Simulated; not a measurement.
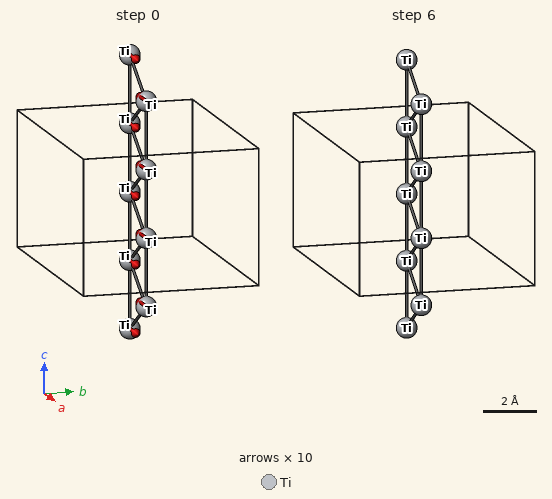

The structure of a wire of composition Ti before (left) and after (right) a relaxation, at one scale. The red arrows give the displacements (the part carried along by the change of the cell is left out), magnified 10 times.

The picture is a ball-and-stick view of the 2 repeat of the cell, with the vacuum cut short, seen slightly off an axis.

Case: strip chain of atoms.

The calculation used DFT PBE, scalar-relativistic, plane waves, PAW. (plane-wave cutoff 420 eV; k-point mesh 1 × 1 × 24; occupations gaussian; smearing width 0.05 eV; collinear spin; cell relaxed at fixed a, b, alpha, beta, gamma; force threshold 0.01 eV/Å; at most 45 steps)

Q: What changed between the two?

A: The largest moves relative to the layer's centre, 0.12 Å, are those of Ti atoms. Along the periodic axis the drawn cell goes c 5.379 → 5.264 Å (−2.1 %). Among the contacts that change: Ti–Ti 2.650 → 2.439 Å, Ti–Ti 2.690 → 2.632 Å. Among the angles between lasting bonds that change: Ti–Ti–Ti 61.0° → 65.3°, Ti–Ti–Ti 120.5° → 122.7°, Ti–Ti–Ti 59.5° → 57.3°. The energy falls by 0.241 eV per cell of the calculation in 5 accepted moves (6 points after the start). The largest force component goes from 1.7 to 0.0032 eV/Å. At 1 point the geometry stayed and the basis and grid were re-selected for the new cell (energy shift of 0.1 meV per cell of the calculation at most each time). The program noted that the starting moments weren't kept. The run took 64 s on 2 threads of Arm Neoverse V1 (shared host), peak memory 0.57 GiB.

Limits of the set-up: the k-point mesh may be coarse for a cell with partly filled bands.
